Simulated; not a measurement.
Geometry relaxation, with input and output: Hf12H2CO2 (part 4 of 4)

Continued. System: Hf12H2CO2 (slab, 17 atoms in the cell). Method: DFT PBE+D3(BJ), scalar-relativistic, plane waves, PAW, no spin polarisation; cutoff 420 eV, 3×3×1 k-mesh, Gaussian smearing of 0.1 eV. The structure derives from an entry of the Crystallography Open Database. The input holds or restrains some coordinates. It belongs to a series of runs on one base structure; here: 1 HCOOH a cell, flat, over a top Hf site.

Geometry of the input (Å; fractional positions):
```
6.0703  0.0000  0.0000
-2.0234  5.7232  0.0000
0.0000  0.0000  22.9564
Hf 0.2500  0.2500  0.3485
Hf 0.2500  0.7500  0.3485
Hf 0.7500  0.2500  0.3485
Hf 0.7500  0.7500  0.3485
Hf 0.5000  0.5000  0.4534
Hf 0.5000  0.0000  0.4534
Hf -0.0000  0.5000  0.4534
Hf 0.0000  0.0000  0.4534
Hf 0.7500  0.7500  0.5583
Hf 0.7500  0.2500  0.5583
Hf 0.2500  0.7500  0.5583
Hf 0.2500  0.2500  0.5583
O  0.0393  0.2937  0.6898
C  0.2500  0.2500  0.6898
O  0.2519  0.0432  0.6898
H  -0.1150  0.1606  0.6898
H  0.4131  0.3943  0.6898
```

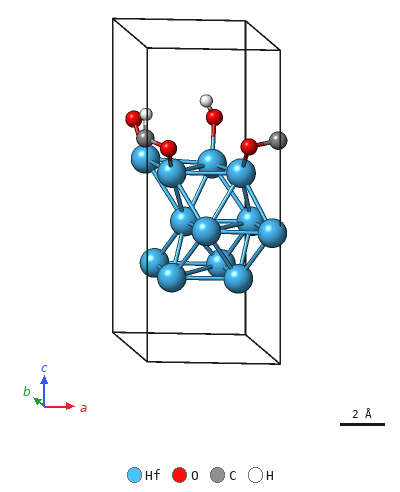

**Figure 1.** The geometry at step 32 of the log (ball-and-stick view of the cell of the calculation, with the vacuum cut short, seen slightly off an axis).

The program warns: the exchange-correlation potential is rough where the density is thin. Spin–orbit coupling is left out, which matters for Hf.

Timing: the PBE+D3(BJ) relaxation behind this (17 atoms in its input) took 8.1 min on 4 threads of Intel Xeon 6975P-C (Granite Rapids), with a peak memory of 3.3 GiB. Launch command: `dft run input.yaml --threads 4 --pin off --max-ram 12288MiB --backend cpu --events-out ev --progress --plain --runs-dir out`. The host was shared, and the program was a development build.
